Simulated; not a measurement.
# A series of single points on TiPd

System: TiPd (R3m, 2 atoms in the cell).
Method: DFT r2SCAN, scalar-relativistic, plane waves, PAW, no spin polarisation.

The 8 runs differ only in the geometry, by a shift of atoms along one path in a fixed cell. The shift s is measured from run 5: Ti1 moves along the Cartesian direction (−0.58, −0.58, −0.58). The structure derives from an entry of the Crystallography Open Database.

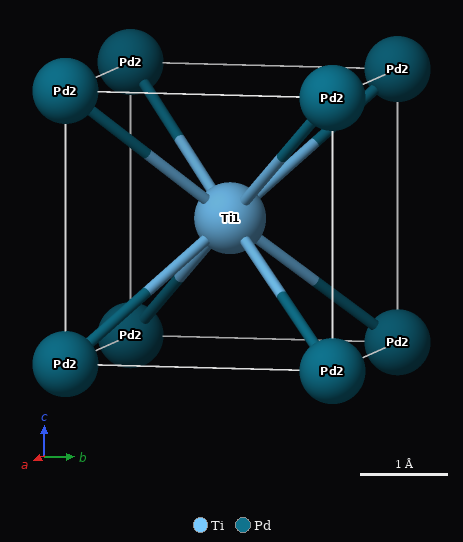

Figure 1. The structure of run 5 (ball-and-stick view of the cell of the calculation, seen slightly off an axis; atoms are numbered from 1 in the order of the input). An atom can appear more than once, as a periodic image.

### Input of run 5
```yaml
crystal:
  lattice:
    - [3.18, 0.0, 0.0]
    - [0.0, 3.18, 0.0]
    - [0.0, 0.0, 3.18]
  atoms:
    - { symbol: Ti, position: [0.4931916242, 0.4931916242, 0.4931916242] }
    - { symbol: Pd, position: [0.0, 0.0, 0.0] }
basis:
  ecutwfc: 500
kpoints:
  mp_grid: { grid: [16, 16, 16] }
hamiltonian:
  xc: r2scan
scf:
  occupations: { method: gaussian, width: 0.15 }
output:
  forces: true
  stress: true
  eigenvalues: true
```

Command:
```bash
dft run input.yaml --threads 1 --pin off --max-ram 2560MiB --backend cpu --events-out ev --progress --plain --runs-dir out
```

Lattice vectors (Å) and fractional positions of run 5:
```
   3.180000    0.000000    0.000000
   0.000000    3.180000    0.000000
   0.000000    0.000000    3.180000
Ti  0.493192  0.493192  0.493192
Pd  0.000000  0.000000  0.000000
```

Run 3 differs from it as follows:
```diff
-    - { symbol: Ti, position: [0.4931916242, 0.4931916242, 0.4931916242] }
+    - { symbol: Ti, position: [0.4977305414, 0.4977305414, 0.4977305414] }
```

### Results, with one run withheld

| run | shift s of Ti1 (Å) | free energy per atom, from the lowest run given (meV) | pressure (GPa) | force along the path (eV/Å) |
| --- | --- | --- | --- | --- |
| 1 | −0.1375 | 6.93 | −3.17 | 0.296 |
| 2 | −0.0875 | 1.38 | −3.51 | 0.147 |
| 3 | −0.0250 | ? | ? | ? |
| 4 | −0.0125 | 0.00 | −3.59 | −0.074 |
| 5 | 0.0000 | 0.58 | −3.56 | −0.110 |
| 6 | 0.0250 | 2.42 | −3.45 | −0.184 |
| 7 | 0.0375 | 3.69 | −3.37 | −0.222 |
| 8 | 0.0500 | 5.19 | −3.28 | −0.259 |

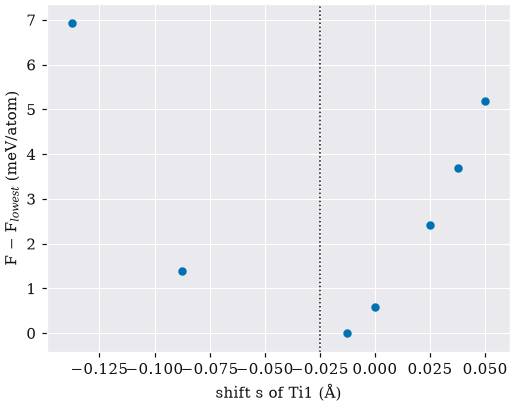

Figure 2. Free energy per atom of the runs given; the dotted line marks run 3.

Fit the runs given and predict run 3.

A cubic polynomial in the coordinate, fitted to the 7 runs given, misses them by under 0.01 meV per atom. With x = s + 0.0179, it reads F = −0.17834 + 29.02 x + 737.7 x² − 15.646 x³ (meV per atom). At run 3 it gives −0.35 meV per atom, and the run itself gives −0.35. The slope of the fit gives a force −dF/ds of −0.037 eV/Å along the path (summed over the atoms that move), and the printed forces give −0.037 eV/Å. The fit has its minimum at s = −0.0376 Å.

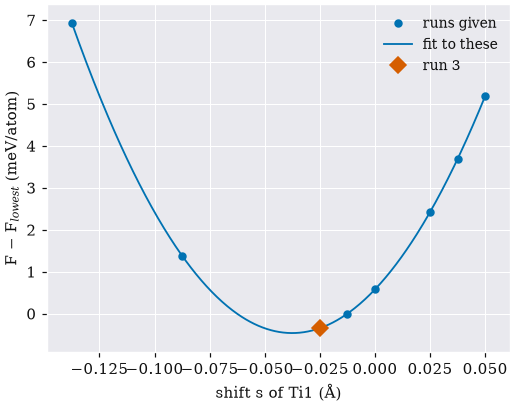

Figure 3. The fit and the withheld run.

### Output, shortened to warnings, some set-up lines, iterations and results (run 3)
```
Basis set: ecut = 500 eV, 799 PW (Γ), exchange–correlation on 96×96×96 points (64 copies of the dense FFT grid, shifted against one another)
Symmetry: 6 space group operations
k-points: 417 of 4096 (time reversal used)
Initial density: superposition of atomic densities (neutral atoms: chi_scale 0, normalization atom), corrected by the library's trained network
[...]
SCF iter   1: F=—  HF=-9491.065594 eV  |F-HF|=—  |Δ(HF+E_count)|=         —  Δρ=2.76e-2  dr2=3.87e-1  dr2_τ=3.14e-2  ethr=1.77e-3  ⟨swp⟩=5.0  Hψ=31623  notcnv=0
SCF iter   2: F=—  HF=-9491.051165 eV  |F-HF|=—  |Δ(HF+E_count)|=   1.44e-2  Δρ=1.29e-2  dr2=4.10e-2  dr2_τ=1.47e-2  ethr=1.29e-3  ⟨swp⟩=2.0  Hψ=12655  notcnv=0
SCF iter   3: F=—  HF=-9491.049528 eV  |F-HF|=—  |Δ(HF+E_count)|=   1.64e-3  Δρ=3.44e-3  dr2=2.17e-3  dr2_τ=2.54e-4  ethr=1.37e-4  ⟨swp⟩=2.0  Hψ=12292  notcnv=0
SCF iter   4: F=—  HF=-9491.050078 eV  |F-HF|=—  |Δ(HF+E_count)|=   5.50e-4  Δρ=2.61e-3  dr2=2.10e-3  dr2_τ=1.92e-4  ethr=7.24e-6  ⟨swp⟩=2.0  Hψ=10865  notcnv=0
SCF iter   5: F=—  HF=-9491.050013 eV  |F-HF|=—  |Δ(HF+E_count)|=   6.55e-5  Δρ=4.10e-4  dr2=2.55e-5  dr2_τ=3.65e-6  ethr=7.02e-6  ⟨swp⟩=2.5  Hψ=13233  notcnv=0
SCF iter   6: F=—  HF=-9491.050026 eV  |F-HF|=—  |Δ(HF+E_count)|=   1.39e-5  Δρ=4.05e-5  dr2=5.13e-7  dr2_τ=4.62e-8  ethr=8.50e-8  ⟨swp⟩=2.3  Hψ=11738  notcnv=0
SCF iter   7: F=-9491.050027 eV  HF=-9491.050027 eV  |F-HF|=7.08e-10  |Δ(HF+E_count)|=   6.57e-8  Δρ=5.85e-6  dr2=5.93e-9  dr2_τ=1.12e-9  ethr=3.33e-10  ⟨swp⟩=5.0  Hψ=31642  …
SCF 1 converged in 7 iterations: F = -9491.050027 eV  dr2 = 5.93e-9
SCF converged after 7 iterations
Free energy (F): -9491.050027 eV
Harris-Foulkes:  -9491.050027 eV  (|F-HF|=7.08e-10)
Internal energy: -9491.016995 eV  (E = F + TS)
E sigma→0 (E₀):  -9491.033511 eV
Entropy (-TS):   -0.033032 eV (-16.516 meV/atom)
Fermi energy:    16.929119 eV
--- Per-component energies (eV) ---
  E_band       = -361.869831
  E_kinetic    = 785.963623
  E_local      = -2749.146404  (includes V_loc(G=0)·N_el)
  E_nonlocal   = 221.997382
  E_hartree    = 1122.570949
  E_xc         = -253.757958
  E_vxc        = -367.130121  (∫ρ·V_xc dr)
  E_paw        = -4827.215399  (= ΣΔE_a)
  E_vpaw       = -525.639046  (= ΣTr[D̂ρ^β])
  E_aug_tail   = 0.000188  (compensation charges beyond the density's cutoff)
  E_vtau       = 26.940077  (kinetic-family band-sum trace: ∫τ·v_τ [+ j·A + Jᵃ·Aᵃ] dr)
  E_ewald      = -3790.723832
  E_core_change = -0.705544  (= ΣΔE_core)
  E_smearing   = -0.033032  (= −TS)
  E_closure    = -0.000000  (closes the sum)
  Σ components = -9491.050027   (vs F -9491.050027, Δ=0.00e0)
--- Forces (eV/Å), atoms counted from 1 ---
  atom   1  Ti     0.02127105     0.02127105     0.02127105
  atom   2  Pd    -0.02129406    -0.02129406    -0.02129406
  max |Σ_I F_I| component: 2.30e-5 eV/Å
--- Stress (GPa, compression-positive) ---
       -3.615817       0.000992       0.000992
        0.000992      -3.615817       0.000992
        0.000992       0.000992      -3.615817
  P = ⅓ Tr σ = -3.6158 GPa (-36.158 kbar)
```

Time and hardware: 8 timed runs behind this (r2SCAN single point; inputs of 2 atoms) took 50 to 51 s of wall time each (median 50 s), on one thread of Arm Neoverse V1. The hosts were shared with other jobs. The program was a development build.
